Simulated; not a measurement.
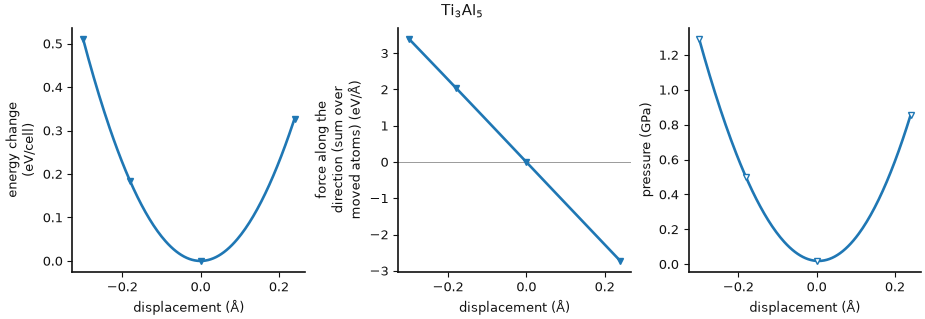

The figure shows the energy change, force along the direction (sum over moved atoms) and pressure against displacement for Ti₃Al₅, space group P4/mmm (No. 123).

The given structure:
```
CELL_PARAMETERS angstrom
3.89829 0.00000 0.00000
0.00000 3.89829 0.00000
0.00000 0.00000 8.32493
ATOMIC_POSITIONS crystal
Ti 0.00000 0.00000 0.50000
Ti 0.50000 0.50000 0.00000
Ti 0.50000 0.50000 0.50000
Al 0.00000 0.50000 0.25133
Al 0.00000 0.50000 0.74867
Al 0.50000 0.00000 0.25133
Al 0.50000 0.00000 0.74867
Al 0.00000 0.00000 0.00000
```

How it was computed, with an electronic-structure code: one atom of a crystal moved along a line, all else fixed, by plane-wave density functional theory with PAW datasets, free energies less that of the undisturbed cell, pressure positive in compression; scalar-relativistic. Level: r2SCAN, no spin polarisation.

| setting | value |
| --- | --- |
| wave cutoff | 500 eV |
| k mesh | 10×10×6 |
| occupations | Gaussian |
| smearing width | 0.15 eV |
| k shift | (0, 0, 0) (mesh steps) |
| start | relaxed |
| moved atom | 1 |
| direction | (0, 1, 0) (Cartesian unit vector) |

**Is the starting structure at a minimum along this coordinate?**

Yes: the energy rises on both sides of the starting structure, which is therefore a minimum along this path.

**How does the force along the direction (sum over moved atoms) vary with displacement?**

It falls from 3.40 eV/Å at displacement −0.30 Å to −2.73 eV/Å at 0.24 Å, and changes sign near 0.00 Å.

The computed values:

| displacement (Å) | energy change (eV/cell) | force along the direction (sum over moved atoms) (eV/Å) | pressure (GPa) |
| --- | --- | --- | --- |
| −0.30 | 0.5113 | 3.40 | 1.293 |
| −0.18 | 0.1841 | 2.05 | 0.498 |
| 0.00 | 0.0000 | 0.00 | 0.019 |
| 0.24 | 0.3274 | −2.73 | 0.855 |

Time and hardware: 4 of the runs behind this (r2SCAN single point; inputs of 8 atoms) needed 30 s to 1.9 min of wall time each, on 2 threads of AMD EPYC 7R43 (Zen 3). Launch command: `dft run input.yaml --threads 2 --pin off --max-ram 5120MiB --backend cpu --events-out ev --progress --plain --runs-dir out`. The hosts were shared, so the times are rough. The program was a development build.
